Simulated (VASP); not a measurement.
System: NaH, space group Fm-3m (No. 225).

The given structure:
```yaml
crystal:
  lattice:
    - [0.00000, 2.41604, 2.41604]
    - [2.41604, 0.00000, 2.41604]
    - [2.41604, 2.41604, 0.00000]
  atoms:
    - { symbol: Na, position: [0.00000, 0.00000, 0.00000] }
    - { symbol: H, position: [0.50000, 0.50000, 0.50000] }
```

Calculation (VASP 6.6.1): plane-wave DFT, no spin polarisation; elastic constants in Voigt order on the axes of the given cell. Level: PBE.

k mesh 8×8×8; occupations Gaussian; smearing width 0.01 eV; potentials VASP PAW PBE potentials, recommended; wave cutoff 600 eV.

Predict the Young's modulus as a function of direction in the xy, xz and yz planes.

Over all directions E runs from 38 to 51 GPa, a ratio of 1.32. E is 38 GPa along x, y and z alike, and 51 GPa along the body diagonal x + y + z. The Hill averages are K = 23 GPa and G = 20 GPa; K/G = 1.17.

Stiffness matrix C (GPa), Voigt order:
|  | xx | yy | zz | yz | xz | xy |
| --- | --- | --- | --- | --- | --- | --- |
| xx | 43.8 | 12.3 | 12.3 | 0.0 | 0.0 | 0.0 |
| yy | 12.3 | 43.8 | 12.3 | 0.0 | 0.0 | 0.0 |
| zz | 12.3 | 12.3 | 43.8 | 0.0 | 0.0 | 0.0 |
| yz | 0.0 | 0.0 | 0.0 | 22.5 | 0.0 | 0.0 |
| xz | 0.0 | 0.0 | 0.0 | 0.0 | 22.5 | 0.0 |
| xy | 0.0 | 0.0 | 0.0 | 0.0 | 0.0 | 22.5 |

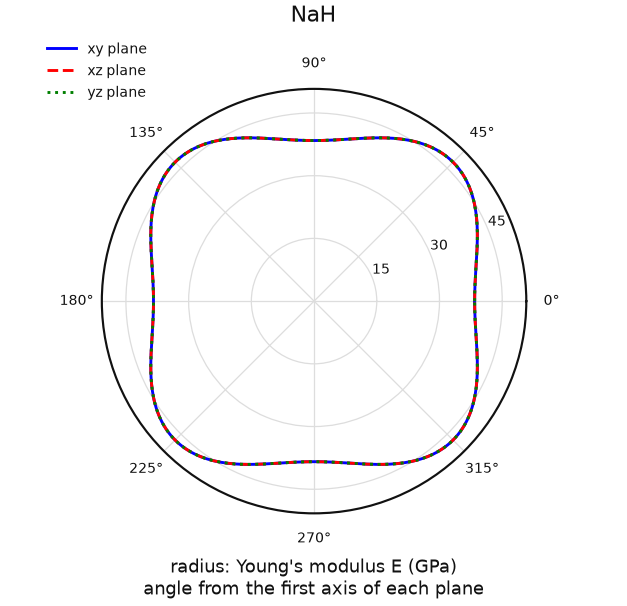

Cost: the PBE elastic-constant run behind this (2 atoms in its input) took 2.6 min (wall time) on one MPI rank of Intel Xeon 6975P-C (Granite Rapids). Command: `mpirun -np 1 vasp_std > vasp.out`. The host was shared with other jobs.
